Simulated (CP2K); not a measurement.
## Energy of WC along an even scaling of the cell

System: WC (P-6m2, 2 atoms in the cell).
Method: Kohn-Sham DFT of a periodic cell, PBEsol, GTH-PBE with UZH-TZVP basis, no spin polarisation (CP2K 2026.2).

The 6 runs differ only in the geometry, by an even scaling of the cell at fixed fractional positions. The structure derives from an entry of the Crystallography Open Database.

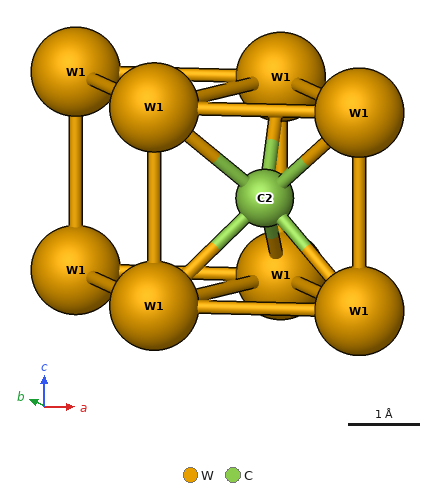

Figure 1. The structure of run 4 (ball-and-stick view of the cell of the calculation, seen slightly off an axis; atoms are numbered from 1 in the order of the input).

**Input of run 4**
```
&GLOBAL
  PROJECT wc_eos
  RUN_TYPE ENERGY_FORCE
  PRINT_LEVEL LOW
&END GLOBAL
&FORCE_EVAL
  METHOD QS
  STRESS_TENSOR ANALYTICAL
  &DFT
    BASIS_SET_FILE_NAME BASIS_MOLOPT_UZH
    POTENTIAL_FILE_NAME POTENTIAL_UZH
    WFN_RESTART_FILE_NAME previous-RESTART.kp
    &MGRID
      CUTOFF 450
      REL_CUTOFF 60
      NGRIDS 4
    &END MGRID
    &QS
      METHOD GPW
      EPS_DEFAULT 1.0E-10
    &END QS
    &KPOINTS
      SCHEME MONKHORST-PACK 10 10 9
      GAMMA_CENTERED T
      SYMMETRY T
      SYMMETRY_BACKEND SPGLIB
    &END KPOINTS
    &SCF
      SCF_GUESS RESTART
      EPS_SCF 1.0E-6
      MAX_SCF 100
      ADDED_MOS 13
      CHOLESKY OFF
      EPS_EIGVAL 1.0E-7
      &DIAGONALIZATION ON
        ALGORITHM STANDARD
      &END DIAGONALIZATION
      &MIXING ON
        METHOD BROYDEN_MIXING
        ALPHA 0.4
        BETA 1.5
        NBUFFER 8
      &END MIXING
      &SMEAR ON
        METHOD FERMI_DIRAC
        ELECTRONIC_TEMPERATURE [K] 580.226
      &END SMEAR
    &END SCF
    &XC
      &XC_FUNCTIONAL
        &GGA_X_PBE_SOL
        &END GGA_X_PBE_SOL
        &GGA_C_PBE_SOL
        &END GGA_C_PBE_SOL
      &END XC_FUNCTIONAL
    &END XC
    &PRINT
      &KPOINTS ON
      &END KPOINTS
      &MULLIKEN ON
      &END MULLIKEN
      &MO ON
        ENERGIES T
        OCCUPATION_NUMBERS T
        &EACH
          QS_SCF 0
        &END EACH
        ADD_LAST NUMERIC
      &END MO
    &END PRINT
  &END DFT
  &SUBSYS
    &CELL
      A 2.9257489053 0.0000000000 0.0000000000
      B -1.4628744527 2.5337728771 0.0000000000
      C 0.0000000000 0.0000000000 2.8553859779
      PERIODIC XYZ
    &END CELL
    &COORD
      SCALED
      W   0.0000000000 0.0000000000 0.0000000000
      C   0.6666666667 0.3333333333 0.5000000000
    &END COORD
    &KIND W
      BASIS_SET TZVP-MOLOPT-PBE-GTH-q14
      POTENTIAL GTH-PBE-q14
    &END KIND
    &KIND C
      BASIS_SET TZVP-MOLOPT-PBE-GTH-q4
      POTENTIAL GTH-PBE-q4
    &END KIND
    &PRINT
      &ATOMIC_COORDINATES ON
      &END ATOMIC_COORDINATES
      &CELL ON
      &END CELL
    &END PRINT
  &END SUBSYS
  &PRINT
    &FORCES ON
    &END FORCES
    &STRESS_TENSOR ON
    &END STRESS_TENSOR
  &END PRINT
&END FORCE_EVAL
```

Command:
```bash
OMP_NUM_THREADS=1 cp2k.psmp -i wc_eos.inp -o wc_eos.out
```

Lattice vectors (Å) and fractional positions of run 4:
```
   2.925749    0.000000    0.000000
  -1.462874    2.533773    0.000000
   0.000000    0.000000    2.855386
W   0.000000  0.000000  0.000000
C   0.666667  0.333333  0.500000
```

Run 2 differs from it as follows:
```diff
-      A 2.9257489053 0.0000000000 0.0000000000
-      B -1.4628744527 2.5337728771 0.0000000000
-      C 0.0000000000 0.0000000000 2.8553859779
+      A 2.8672181576 0.0000000000 0.0000000000
+      B -1.4336090788 2.4830837627 0.0000000000
+      C 0.0000000000 0.0000000000 2.7982628680
```

**Results, with one run withheld**

| run | volume per atom (Å³) | free energy per atom, from the lowest run given (meV) | pressure (GPa) |
| --- | --- | --- | --- |
| 1 | 9.754 | 35.67 | 23.89 |
| 2 | 9.961 | ? | ? |
| 3 | 10.169 | 0.00 | 4.33 |
| 4 | 10.584 | 10.02 | −11.50 |
| 5 | 10.791 | 29.36 | −18.24 |
| 6 | 10.999 | 56.98 | −24.29 |

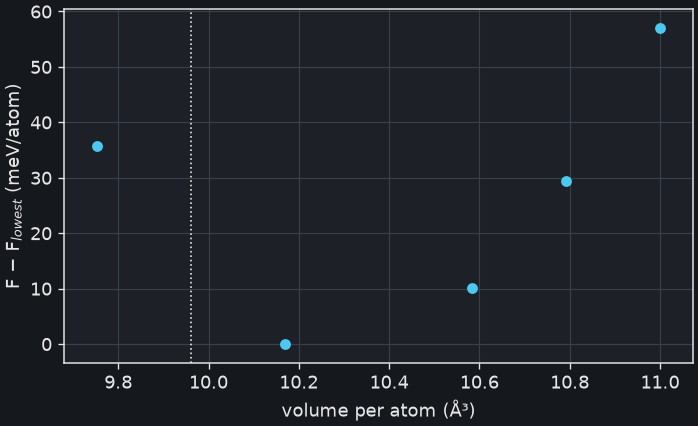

Figure 2. Free energy per atom of the runs given; the dotted line marks run 2.

Fit the runs given and predict run 2.

A cubic polynomial in V^(−2/3) (the Birch–Murnaghan form), fitted to the 5 runs given, misses them by at most 0.03 meV per atom. With x = V^(−2/3) − 0.20930 Å⁻², it reads F = 2.1106 − 3050.1 x + 6.608e+05 x² + 5.1101e+05 x³ (meV per atom). At run 2 it gives 11.52 meV per atom, and the run itself gives 11.51. The slope of the fit gives a pressure −dF/dV of 13.62 GPa there, and the run prints 13.60 GPa. The fit has its minimum at 10.274 Å³ per atom, where V d²F/dV² gives 412 GPa. Cell shape and fractional positions are held, so this is the stiffness under even scaling; the relaxed bulk modulus wasn't computed.

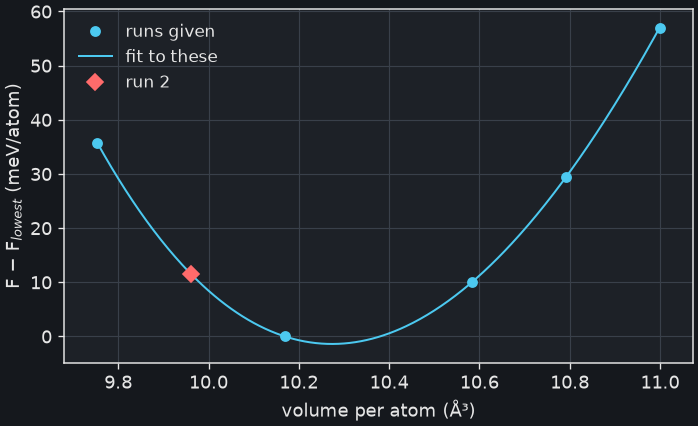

Figure 3. The fit and the withheld run.

**Some lines of the output (run 2)**
```
[...]
 CELL| Volume [angstrom^3]:                                            19.922352
 CELL_REF| Volume [angstrom^3]:                                        19.922352
                        Smear method:                                FERMI_DIRAC
  Step     Update method      Time    Convergence         Total energy    Change
  Fermi energy:                                                 0.57869009758794
  Total energy:                                               -73.77778170790104
  Total energy (extrapolated to T->0):                        -73.77774429615971
 MO| E(Fermi):            0.578690 a.u.         15.746958 eV
```

Notes: Spin–orbit coupling is left out, which matters for W.

Timing: 6 timed runs behind this (PBEsol single point; inputs of 2 atoms) took 69 to 79 s of wall time each (median 76 s), on one thread of Arm Neoverse V2. The hosts were shared, so the times are rough.
